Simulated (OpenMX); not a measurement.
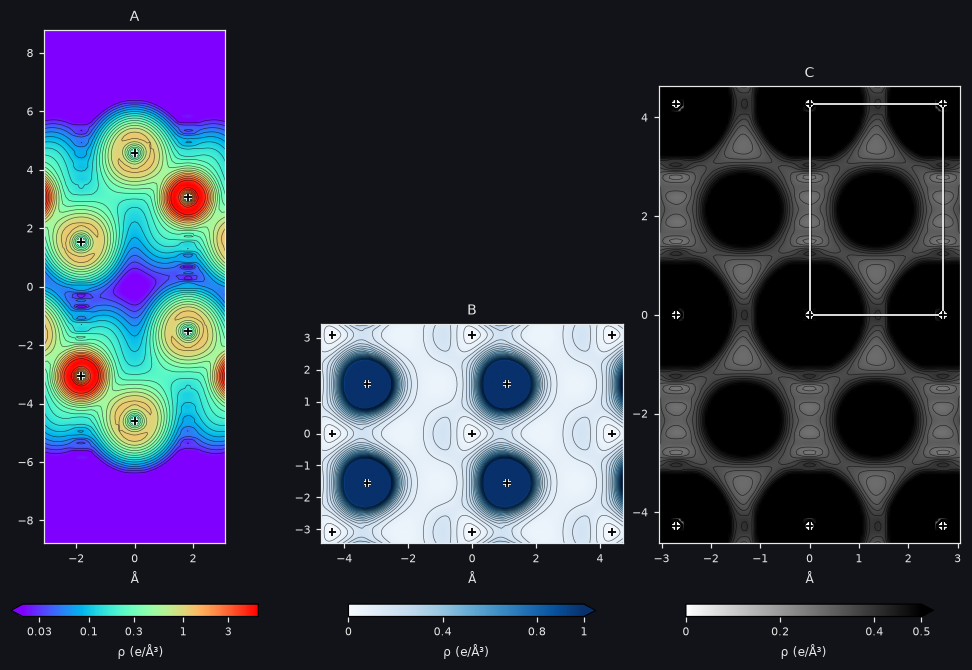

The valence electron density of 3 systems, each on a plane through atoms (crosses mark nuclei in the plane).

Level of theory: OpenMX 3.8.5, Kohn-Sham DFT of a periodic cell, PBE, OpenMX 2013 PBE set.

System 1: AlN, the (011) plane of the conventional cell. Space group F-43m; a cell that goes back to a database of computed crystals (as listed there, or changed since), not necessarily the ambient phase; computed pressure about 4 GPa in this cell.

```xyz
8
Lattice="4.3680 0.0000 0.0000 0.0000 0.0000 -4.3680 0.0000 4.3680 0.0000" Properties=species:S:1:pos:R:3 pbc="T T T"
Al    2.1840    0.0000   -2.1840
Al    0.0000    2.1840   -2.1840
Al    0.0000    0.0000    0.0000
Al    2.1840    2.1840    0.0000
N     1.0920    1.0920   -3.2760
N     3.2760    3.2760   -3.2760
N     3.2760    1.0920   -1.0920
N     1.0920    3.2760   -1.0920
```

System 2: MoS$_{2}$ (slab), the (110) plane of the calculation cell, a cut from vacuum to vacuum. Not relaxed (largest force 1.7 eV/Å).

```yaml
crystal:
  lattice:
    - [3.17100, 0.00000, 0.00000]
    - [-1.58550, 2.74617, 0.00000]
    - [0.00000, 0.00000, 24.17250]
  atoms:
    - { symbol: S, position: [0.00000, 0.00000, 0.31027] }
    - { symbol: Mo, position: [0.66667, 0.33333, 0.37351] }
    - { symbol: S, position: [0.33333, 0.66667, 0.43676] }
    - { symbol: S, position: [0.66667, 0.33333, 0.56324] }
    - { symbol: Mo, position: [0.33333, 0.66667, 0.62649] }
    - { symbol: S, position: [0.00000, 0.00000, 0.68973] }
```

System 3: Ru, the (100) plane of the conventional cell. Space group P6₃/mmc; computed pressure about 12 GPa in this cell.

```xyz
2
Lattice="2.7058 0.0000 0.0000 -1.3529 2.3433 0.0000 0.0000 0.0000 4.2819" Properties=species:S:1:pos:R:3 pbc="T T T"
Ru    1.3529    0.7811    3.2114
Ru    0.0000    1.5622    1.0705
```

**Which map belongs to which system?**

Panel A is system 2, MoS$_{2}$: the plane holds S and Mo. Mo–S (2.39 Å): the density is about 0.56 e/Å³ at the midpoint. Panel B is system 1, AlN: the plane holds Al and N. Al–N (1.89 Å): ρ at the midpoint is about 0.64 e/Å³. Panel C is system 3, Ru: the plane holds Ru. Ru–Ru (2.71 Å): the density is about 0.4 e/Å³ at the midpoint.

Wall time of the runs: PBE single point (6 atoms), 3.8 min; PBE band structure (2 runs, 2 atoms), 82 s to 7.3 min each. They ran on one thread of various Arm Neoverse and Intel Xeon processors. Launch command of the longest: `openmx Ru.dat -nt 1 > Ru.std`. Each time covers all that its run computed. The hosts were shared with other jobs, which can slow a run.
